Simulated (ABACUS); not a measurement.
# NiO: what the fields show

The calculation's input:

```
INPUT_PARAMETERS
suffix              NiO
calculation         scf
basis_type          pw
pseudo_dir          ./
symmetry            1
dft_functional      pbe
ecutwfc             98
pseudo_rcut         10
nspin               2
nbands              17
ks_solver           dav
smearing_method     fd
smearing_sigma      0.00367493
scf_thr             1e-08
scf_nmax            100
mixing_type         broyden
mixing_beta         0.4
cal_force           1
cal_stress          1
out_chg             1
out_pot             2
out_elf             1
```

Command:

```sh
OMP_NUM_THREADS=1 mpirun -np 4 abacus > log
```

Below, planes, directions and counts refer to the standardised cell (a = 2.95 Å, b = 2.95 Å, c = 7.23 Å, α = 90.00°, β = 90.00°, γ = 120.00°).

Space group Cm; changed on purpose from its base cell (atoms moved at random by about 0.05 A); computed pressure about 7 GPa in this cell; spin-polarised.

All numbers below come from Kohn-Sham DFT of a periodic cell, PBE, PseudoDojo NC SR 0.4.1 PBE standard in ABACUS 3.10.1.

The density is the valence pseudo-density of a pseudopotential calculation; it isn't the true density close to the nuclei.

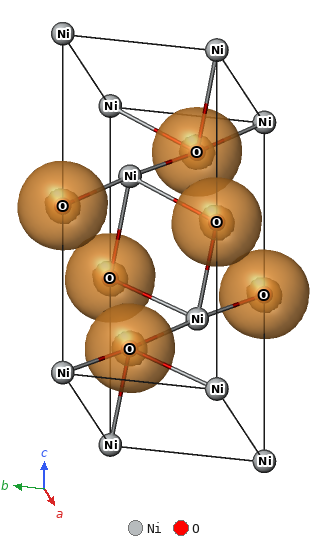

Figure 1. Isosurface of the ELF at 0.65 (orange), seen at an oblique angle. Core shells and regions of very low density are left out. Sticks mark near contacts.

Q: Where are the electrons localised?

A: At this value the surface marks out three regions wrapped around O (the valence shell of each), counted in one cell of 6 atoms. Regions shared between cells count once. Profiles from the grid: Ni–O (2.04 Å): the ELF peaks at about 0.85 in the valence shell of O, 0.6 Å from its nucleus, and is about 0.15 at the midpoint: no shared electron pair shows on this line. Ni–O (2.11 Å): the ELF peaks at about 0.85 in the valence shell of O, 0.6 Å from its nucleus, and is about 0.15 at the midpoint: no localised pair shows between them.

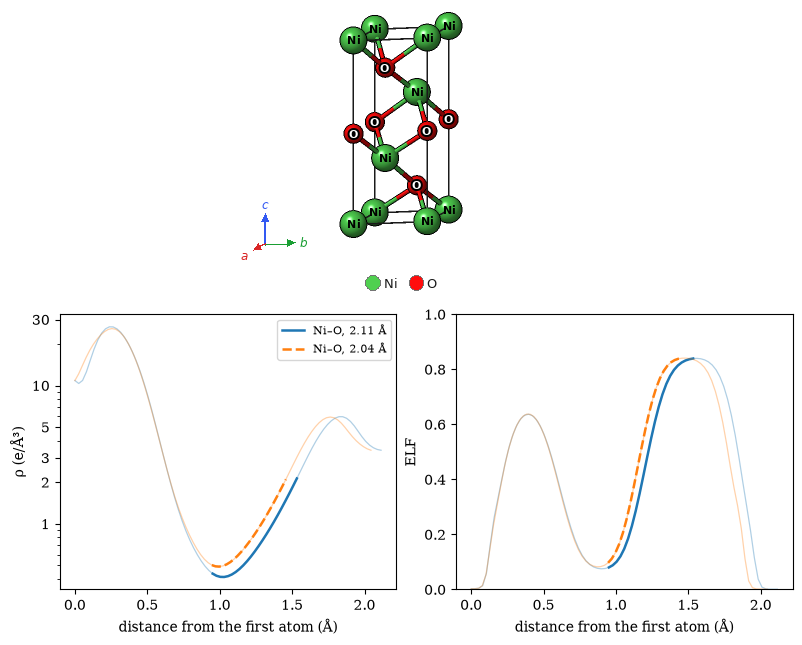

Figure 2. Valence charge density (pseudo) and ELF along straight lines between neighbouring atoms. Thin, pale parts lie inside the atomic spheres. The structure is drawn too.

Q: Compare the contacts.

A: Ni–O (2.11 Å): ρ at the midpoint is about 0.42 e/Å³; the ELF peaks at about 0.85 in the valence shell of O, 0.6 Å from its nucleus, and is about 0.15 at the midpoint (no shared electron pair shows on this line).
Ni–O (2.04 Å): ρ is about 0.5 e/Å³ halfway; the ELF peaks at about 0.85 in the valence shell of O, 0.6 Å from its nucleus, and is about 0.15 at the midpoint; no shared electron pair shows on this line.

Run time: the PBE single point behind this (2 atoms in its input) took 2.3 min of wall time on 4 MPI ranks of AMD EPYC 9R45 (Zen 5). The host was shared with other jobs.
